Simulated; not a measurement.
Here is a crystal structure:

```cif
data_structure
_symmetry_space_group_name_H-M 'P 1'
_symmetry_Int_Tables_number 1
_cell_length_a 3.3195
_cell_length_b 3.3195
_cell_length_c 5.1626
_cell_angle_alpha 90.000
_cell_angle_beta 90.000
_cell_angle_gamma 120.000
_cell_volume 49.27
loop_
_atom_site_label
_atom_site_type_symbol
_atom_site_fract_x
_atom_site_fract_y
_atom_site_fract_z
_atom_site_occupancy
Sc1 Sc 0.33333 0.66667 0.25000 1
Sc2 Sc 0.66667 0.33333 0.75000 1
```

> What does this file describe?

The element is scandium. The symmetry is that of P6_3/mmc (No. 194), on a primitive hexagonal lattice. The structure type is hexagonal close-packed (Mg type). The cell holds two atoms. Sc is coordinated by twelve Sc in an anticuboctahedral arrangement at 3.21 to 3.32 Å. The bonds build a three-dimensional framework.

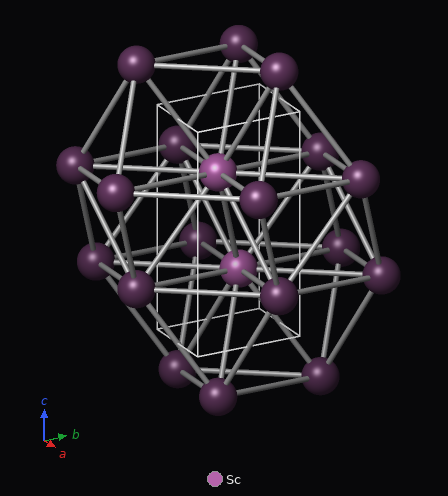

Ball-and-stick representation of a periodic structure, projected slightly off an axis. Atoms at the boundary of the conventional unit cell (the box) are drawn once for each face, edge or corner they touch. Outside the box, the atoms bonded to those within are drawn, in fainter colours.

Provenance: a structure as deposited in the Crystallography Open Database. The structure drawn was relaxed with the program, DFT PBE, scalar-relativistic, plane waves, PAW.

A run of the PBE cell relaxation behind this (2 atoms in its input) took 16 s on one thread of Intel Xeon 6975P-C (Granite Rapids). Launch command: `dft run input.yaml --threads 1 --pin off --max-ram 2560MiB --backend cpu --events-out ev --progress --plain --runs-dir out`. The host was shared, so the time is rough. The program was a development build.
